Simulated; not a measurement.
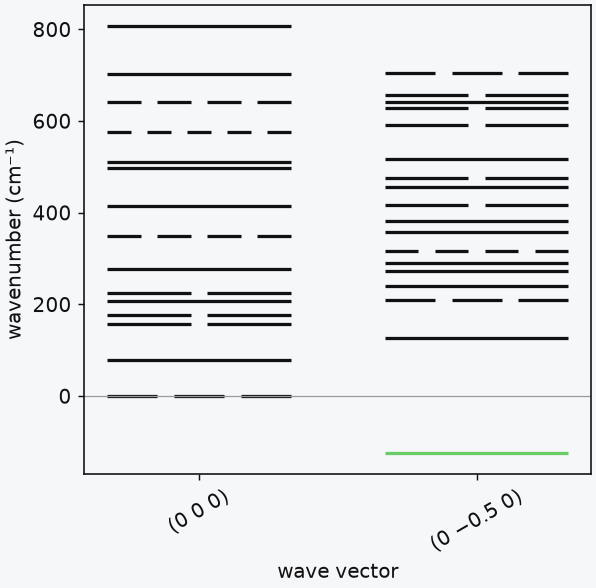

The figure shows the phonon frequencies at several wave vectors (in fractions of the reciprocal vectors of the given cell) for Al₃BC, space group P6_3/mmc (No. 194). Imaginary frequencies are drawn as negative.

The given structure:
```xyz
10
Lattice="3.5009 0.0000 0.0000 -1.7504 3.0319 0.0000 0.0000 0.0000 11.5643" Properties=species:S:1:pos:R:3 pbc="T T T"
Al    1.7504    1.0106   10.6892
Al    0.0000    2.0212    0.8751
Al    0.0000    2.0212    4.9070
Al    1.7504    1.0106    6.6573
Al    0.0000    0.0000    8.6732
Al    0.0000    0.0000    2.8911
B     0.0000    0.0000    0.0000
B     0.0000    0.0000    5.7822
C     0.0000    2.0212    2.8911
C     1.7504    1.0106    8.6732
```

How it was computed, with an electronic-structure code: harmonic phonon frequencies at the irreducible points of a q mesh with atoms at rest in the given cell, q in fractions of the reciprocal cell vectors, no long-range term at q = 0, imaginary frequencies are negative, the first points where there are many; plane waves with PAW datasets. Level: PBE, no spin polarisation.

- wave cutoff: 420 eV
- k mesh: 12×12×4
- occupations: fixed
- pressure: 0 GPa
- phonon method: linear response
- q mesh: 2×2×1

Is the structure dynamically stable by these modes?

One mode is imaginary at (0 −0.5 0), the softest at 123.6i cm⁻¹, so the structure is dynamically unstable.

Where does the highest mode lie?

The highest mode among the wave vectors computed lies at 807.6 cm⁻¹, at (0 0 0) (at the zone centre itself the field of polar modes is left out).

Limits of the calculation: a crossing between the sampled k points may be missed; response not fully shown to be converged on the k mesh; vibrations at or below zero.

The PBE phonon run behind this took 24 min of wall time on one thread of Arm Neoverse V2, with a peak memory of 2.3 GiB. Command: `dft run input.yaml --threads 1 --pin off --max-ram 2560MiB --backend cpu --events-out ev --progress --plain --runs-dir out`. The host was shared, and the program was a development build.
